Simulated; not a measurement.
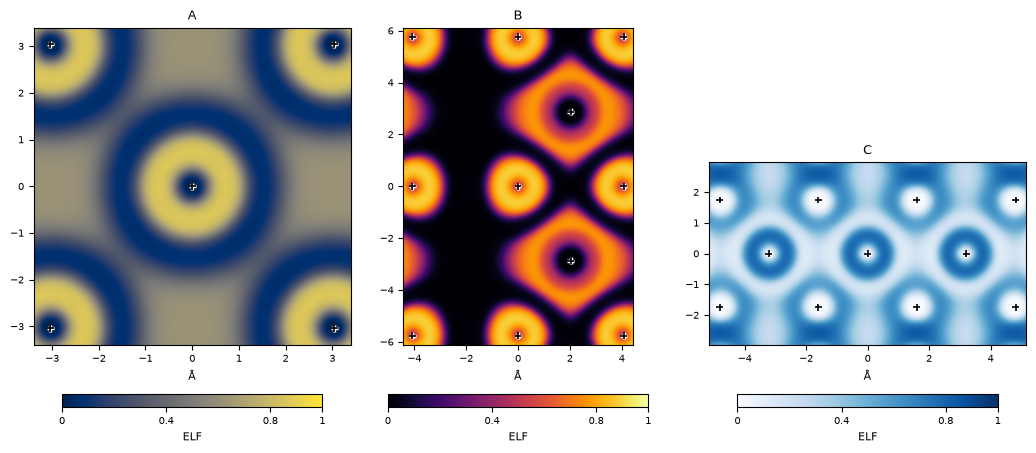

The ELF of 3 systems, each on a plane through atoms (crosses mark nuclei in the plane).

Method: DFT PBE, scalar-relativistic, plane waves, PAW.

System 1: K₂Te, the (011) plane of the conventional cell. Space group Fm-3m; changed on purpose from its base cell (volume × 0.97).

```cif
data_structure
_symmetry_space_group_name_H-M 'P 1'
_symmetry_Int_Tables_number 1
_cell_length_a 8.1467
_cell_length_b 8.1467
_cell_length_c 8.1467
_cell_angle_alpha 90.000
_cell_angle_beta 90.000
_cell_angle_gamma 90.000
_cell_volume 540.68
loop_
_atom_site_label
_atom_site_type_symbol
_atom_site_fract_x
_atom_site_fract_y
_atom_site_fract_z
_atom_site_occupancy
K1 K 0.25000 0.25000 0.25000 1
K2 K 0.75000 0.75000 0.25000 1
K3 K 0.75000 0.25000 0.75000 1
K4 K 0.25000 0.75000 0.75000 1
K5 K 0.75000 0.25000 0.25000 1
K6 K 0.25000 0.75000 0.25000 1
K7 K 0.25000 0.25000 0.75000 1
K8 K 0.75000 0.75000 0.75000 1
Te1 Te 0.00000 0.00000 0.00000 1
Te2 Te 0.50000 0.50000 0.00000 1
Te3 Te 0.50000 0.00000 0.50000 1
Te4 Te 0.00000 0.50000 0.50000 1
```

System 2: NbB₂, the (110) plane of the conventional cell. Space group P6/mmm; changed on purpose from its base cell (volume × 0.91, shape and atoms relaxed); computed pressure about 33 GPa in this cell; computed without spin polarisation.

```
Nb B
1.0
     3.01928    0.00000    0.00000
    -1.50964    2.61478    0.00000
     0.00000    0.00000    3.21006
Nb B
1 2
Direct
  0.00000 0.00000 0.00000
  0.33333 0.66667 0.50000
  0.66667 0.33333 0.50000
```

System 3: Sr, the (100) plane of the conventional cell. Space group Fm-3m.

```xyz
4
Lattice="6.0847 0.0000 0.0000 0.0000 6.0847 0.0000 0.0000 0.0000 6.0847" Properties=species:S:1:pos:R:3 pbc="T T T"
Sr    0.0000    0.0000    0.0000
Sr    3.0423    3.0423    0.0000
Sr    3.0423    0.0000    3.0423
Sr    0.0000    3.0423    3.0423
```

Which map belongs to which system?

Answer. Panel A is system 3, Sr: the plane holds Sr. Sr–Sr (4.30 Å): the ELF is about 0.30 at the midpoint: no shared electron pair shows on this line. Panel B is system 1, K₂Te: the plane holds K and Te. K–Te (3.53 Å): the ELF peaks at about 0.75 in the valence shell of Te, 1.4 Å from its nucleus, and drops to about 0.05 between the two atoms (no shared electron pair shows on this line). Panel C is system 2, NbB₂: the plane holds Nb and B. Nb–B (2.37 Å): the ELF peaks at about 0.60 in the valence shell of B, 0.8 Å from its nucleus, and is about 0.20 at the midpoint: no shared electron pair shows on this line.

Wall-clock times: PBE single point (2 runs), 1.4 to 1.9 s each on 1 to 2 threads; PBE fixed-volume relaxation (3 atoms), 9.7 s on one thread. The processor wasn't recorded. Launch command of the longest: `dft run input.yaml --threads 1 --pin off --max-ram 2560MiB --backend cpu --events-out ev --progress --plain --runs-dir out`. The times give a sense of scale, and aren't a controlled comparison. The program was a development build.
